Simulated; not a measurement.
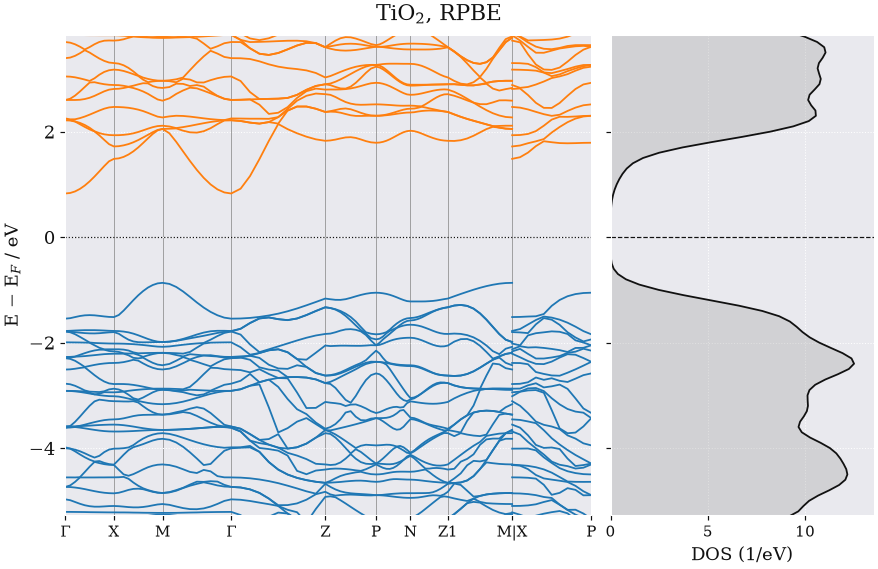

Band structure and density of states. Energies are counted from the Fermi level. The DOS curve is built from the levels of the k mesh with Gaussians 0.55 eV wide, which also blur the band edges; ripples of that width can come from the mesh.

Structure: TiO2, space group I4/m (No. 87), 12 atoms in the primitive cell; a = 8.702 Å, c = 3.775 Å (tetragonal axes).

RPBE, built-in PAW, no spin polarisation, no spin-orbit coupling, 8×8×8 k mesh, 420 eV cutoff.

Q: Metal, semiconductor or insulator, and what is the gap?

A: The material is gapped. The gap along this path is 1.69 eV and indirect, from the valence-band top at M to the conduction-band bottom at Γ; the smallest direct gap is 2.37 eV, at Γ.

Q: How many bands meet at the valence-band top?

A: The top valence level at M is a single band, not degenerate (spin aside).

Q: How much do the top valence band and the lowest conduction band disperse along the path?

A: The top valence band spans 0.7 eV and the lowest conduction band 1.3 eV.

The PAW data sets were made with another functional. LDA, GGA and most meta-GGA functionals understate gaps. The cell is at 8 GPa in this functional. The usual form of TiO2 is rutile or anatase. In reduced coordinates of the cell that was run, X is (0, 0, 0.5), M is (−0.5, 0.5, 0.5), Z is (0.297, 0.297, −0.297), P is (0.25, 0.25, 0.25), N is (0, 0.5, 0) and Z1 is (−0.297, 0.703, 0.297).

Run time: the RPBE band structure behind this (12 atoms in its input) took 20 s of wall time on 4 threads of Arm Neoverse V2, with a peak memory of 0.96 GiB. Command: `dft run input.yaml --threads 4 --pin off --max-ram 11264MiB --backend cpu --events-out ev --progress --plain --runs-dir out`. The host was shared, and the program was a development build.
